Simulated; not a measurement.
System: MgO₂, space group R-3m (No. 166).

Starting cell:
```yaml
crystal:
  lattice:
    - [1.60476, 0.92651, 3.49398]
    - [-1.60476, 0.92651, 3.49398]
    - [0.00000, -1.85302, 3.49398]
  atoms:
    - { symbol: Mg, position: [0.00000, 0.00000, 0.00000] }
    - { symbol: O, position: [0.42879, 0.42879, 0.42879] }
    - { symbol: O, position: [0.57121, 0.57121, 0.57121] }
```

Displacement pattern for amplitude 1 (x, y, z for each atom, in the order of the cell):
| atom | x | y | z |
| --- | --- | --- | --- |
| Mg1 | 0.00 | 0.00 | 0.00 |
| O2 | 0.00 | 1.00 | 0.00 |
| O3 | 0.00 | −1.00 | 0.00 |

Computed with an electronic-structure code: a normal mode of the cell frozen into a crystal at growing amplitude, by plane-wave density functional theory with PAW datasets, free energies less that of the undisturbed cell; scalar-relativistic. Level: PBEsol, no spin polarisation.

```
       setting                   value
   wave cutoff                  420 eV
        k mesh                12×12×12
   occupations                Gaussian
smearing width                 0.05 eV
       k shift  (0, 0, 0) (mesh steps)
         start                as given
```

What does the calculation give for the energy change and force along the mode against mode amplitude? The mode amplitude takes the values −0.3000, −0.2250, −0.1500, −0.0750, 0.0000, 0.0750, 0.1500, 0.2250, 0.2625, 0.3000 Å.

The energy rises on both sides of the starting structure, which is therefore the lowest of these points. The energy change is 885.5 meV/cell at mode amplitude −0.3000 Å and 541.9 meV/cell at 0.3000 Å; the lowest computed point is at mode amplitude 0.0000 Å (0.0 meV/cell), in a single well. The force along the mode falls from 7.3 eV/Å at mode amplitude −0.3000 Å to −4.0 eV/Å at 0.3000 Å, and changes sign near 0.000 Å. The harmonic force constant k (E = k x²/2 near the start) is 11.4 eV/Å².

```
mode amplitude, largest move (Å)  energy change (meV/cell)  force along the mode (eV/Å)
                         -0.3000                     885.5                          7.3
                         -0.2250                     438.9                          4.7
                         -0.1500                     168.6                          2.6
                         -0.0750                      36.2                          1.0
                          0.0000                       0.0                          0.0
                          0.0750                      29.9                         -0.8
                          0.1500                     120.7                         -1.7
                          0.2250                     286.7                         -2.8
                          0.2625                     402.8                         -3.4
                          0.3000                     541.9                         -4.0
```

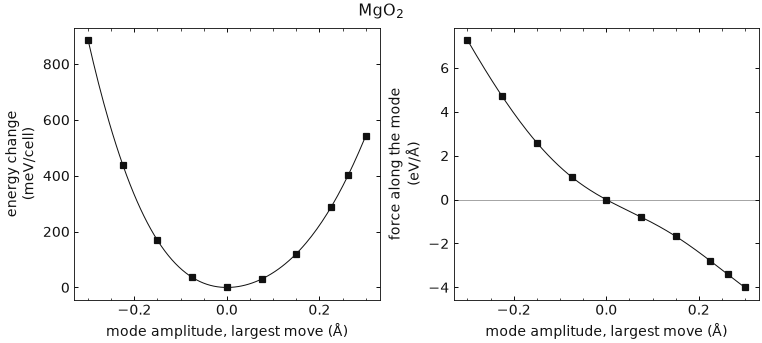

Caveats: reference crystal is not relaxed.

Timing: 10 of the runs behind this (PBEsol single point; inputs of 3 atoms) took 3.6 to 5.8 s of wall time each (median 4.6 s), on 1 to 2 threads of Intel Xeon Platinum 8259CL (Skylake/Cascade Lake) or Intel Xeon at 2.7 GHz. Launch command of the longest: `dft run input.yaml --threads 2 --pin off --max-ram 5120MiB --backend cpu --events-out ev --progress --plain --runs-dir out`. The hosts were shared, and the program was a development build.
